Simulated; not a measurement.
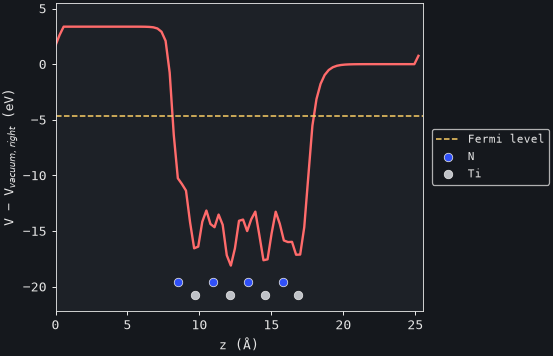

Plane-averaged electrostatic potential energy of an electron across the slab; circles at the bottom mark the heights of the atoms (positions after relaxation).

The material is a (111) slab cut from TiN (Fm-3m), ended by Ti above and N below, 8 atoms in the cell.

DFT PBEsol, scalar-relativistic, plane waves, PAW, no spin polarisation, 12×12×1 k mesh, 420 eV cutoff.

**What is the work function?**

The work function is 4.65 eV at the right face and 8.02 eV at the left.

**Do the two faces differ, and what does that say about the slab's dipole?**

The vacuum level is 3.37 eV higher at the left than at the right, so the slab carries a dipole along its normal; the ramp in the vacuum, at or near the edge of the plot, is the dipole correction that keeps each side flat.

**How thick are slab and vacuum?**

The outermost atoms are 8.4 Å apart, which leaves 17.1 Å of vacuum in a cell 25.5 Å high.

Time and hardware: a run of the PBEsol relaxation behind this (8 atoms in its input) took 52 s on 2 threads of Intel Xeon Platinum 8488C (Sapphire Rapids), with a peak memory of 0.55 GiB. The host was shared, and the program was a development build.
